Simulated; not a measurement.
System: Ga2S3, space group Cc, 10 atoms in the cell.

Space group Cc (No. 9). a = 11.437 Å, b = 6.549 Å, c = 7.126 Å, α = 90.00°, β = 121.10°, γ = 90.00°
```json
{"atom": "Ga", "site": "4a", "symmetry": "1", "x": "0.5412", "y": "0.9022", "z": "0.1267"}
{"atom": "Ga", "site": "4a", "symmetry": "1", "x": "0.7007", "y": "0.4352", "z": "0.1165"}
{"atom": "S", "site": "4a", "symmetry": "1", "x": "0.5000", "y": "0.5917", "z": "0.9795"}
{"atom": "S", "site": "4a", "symmetry": "1", "x": "0.8378", "y": "0.4140", "z": "0.4999"}
{"atom": "S", "site": "4a", "symmetry": "1", "x": "0.6695", "y": "0.0889", "z": "0.0102"}
```

Level of theory: DFT r2SCAN, scalar-relativistic, plane waves, PAW, no spin polarisation, 6×6×6 k mesh, 500 eV cutoff, Gaussian smearing of 0.02 eV.

What does the calculation give for the electronic structure?

There is a gap; over the k points computed it is 2.14 eV. By projected weight, the top eV of the valence band is S almost alone; the bottom eV of the conduction band is Ga (55 %) and S (45 %). The upper group of valence states starts about 7.1 eV under the valence-band top (which lies at −1.1 eV on this axis), with a gap beneath it; it holds about 36 electrons a cell.

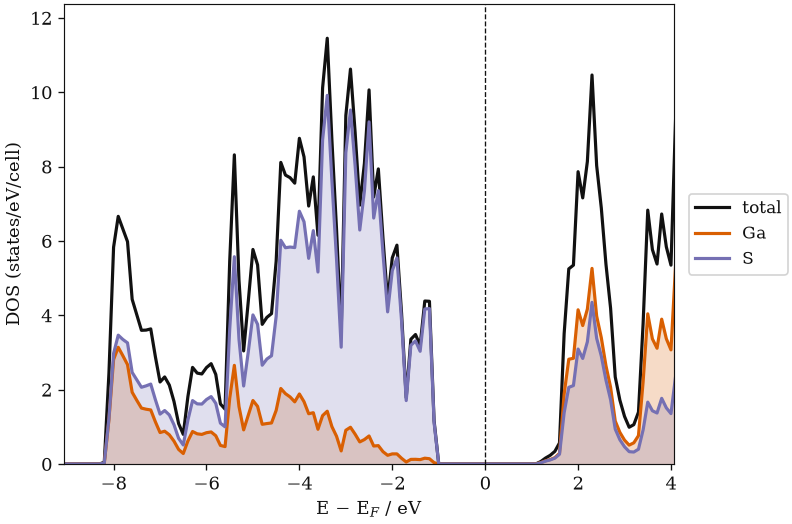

Density of states. Energies are counted from the Fermi level. The partial curves are projected on Löwdin-orthogonalised atomic shells.

Time and hardware: the r2SCAN single point behind this (10 atoms in its input) needed 7.7 min of wall time on 2 threads of Arm Neoverse V2, with a peak memory of 2.7 GiB. Command: `dft run input.yaml --threads 2 --pin off --max-ram 5120MiB --backend cpu --events-out ev --progress --plain --runs-dir out`. The host was shared with other jobs. The program was a development build.
